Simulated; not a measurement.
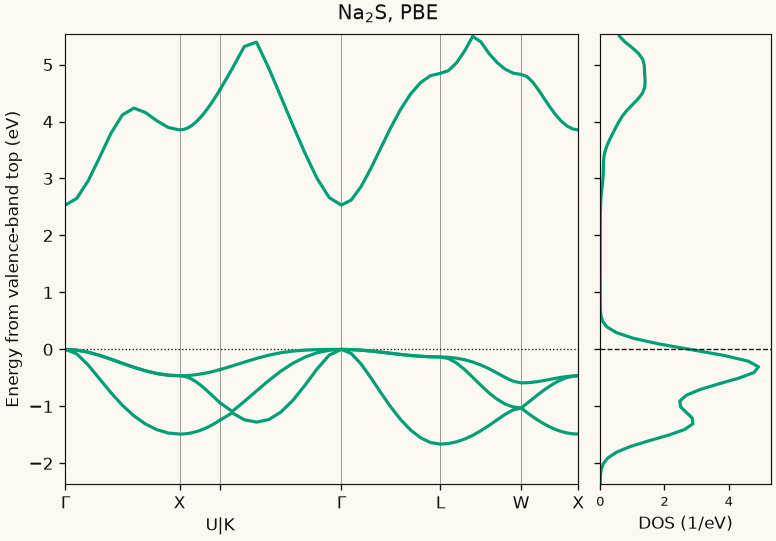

Band structure and density of states. Energies are counted from the top of the valence band. The DOS curve is built from the levels of the k mesh with Gaussians 0.55 eV wide, which also blur the band edges; ripples of that width can come from the mesh.

System: antifluorite-type Na₂S, space group Fm-3m, 3 atoms in the primitive cell, relaxed with r2SCAN; cubic a = 6.511 Å.

Computed with an electronic-structure code: PBE, built-in PAW set, no spin polarisation, no spin-orbit coupling, 8×8×8 k mesh, 420 eV cutoff, Fermi-Dirac smearing of 0.02 eV.

Is there a gap? Give its size, its kind and where the band edges lie.

The material is gapped. The gap along this path is 2.53 eV and direct: both edges lie at Γ.

What are the direct gaps at X, L and W?

The direct gaps are 4.31 eV at X, 4.98 eV at L and 5.41 eV at W.

How much do the top valence band and the lowest conduction band disperse along the path?

The top valence band spans 0.6 eV and the lowest conduction band 3.0 eV.

LDA, GGA and most meta-GGA functionals understate gaps.

The PBE band structure behind this (3 atoms in its input) took 1.7 s of wall time on 2 threads (processor not recorded). Command: `dft run input.yaml --threads 2 --pin off --max-ram 2211MiB --backend cpu --events-out ev --progress --plain --runs-dir out`. The program was a development build.
